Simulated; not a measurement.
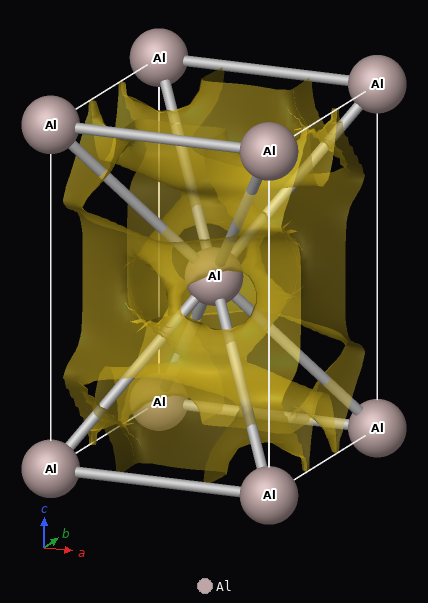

Figure 1: Al. Isosurface of the electron localisation function at 0.55 (yellow), seen slightly off an axis. Core shells and regions of very low density are left out. Sticks mark near contacts.

Space group Immm; changed on purpose from its base cell (strain +0.1125 x Voigt [0, 0, 0, 0, 1, 0], atoms carried along); computed without spin polarisation.

All numbers below come from an electronic-structure code, DFT PBE, scalar-relativistic, plane waves, PAW.

Where are the electrons localised?

The surface consists of one network that runs through the whole crystal, counted in one cell of 2 atoms. Any copies at cell faces, edges or corners count once. There are no localised bonds or lone pairs at this value. Along the contacts the grid gives the following. Al–Al (2.70 Å): the ELF peaks at about 0.70 between the atoms. Al–Al (2.86 Å): the ELF peaks at about 0.65 between the atoms.

Does the calculation make it a metal, or give it a gap?

It has no gap at the Fermi level in this calculation.

Cost: the PBE single point behind this needed 12 s on one thread of Arm Neoverse V1, with a peak memory of 0.42 GiB. The command was `dft run input.yaml --threads 1 --pin off --max-ram 2560MiB --backend cpu --events-out ev --progress --plain --runs-dir out`. The host was shared, and the program was a development build.
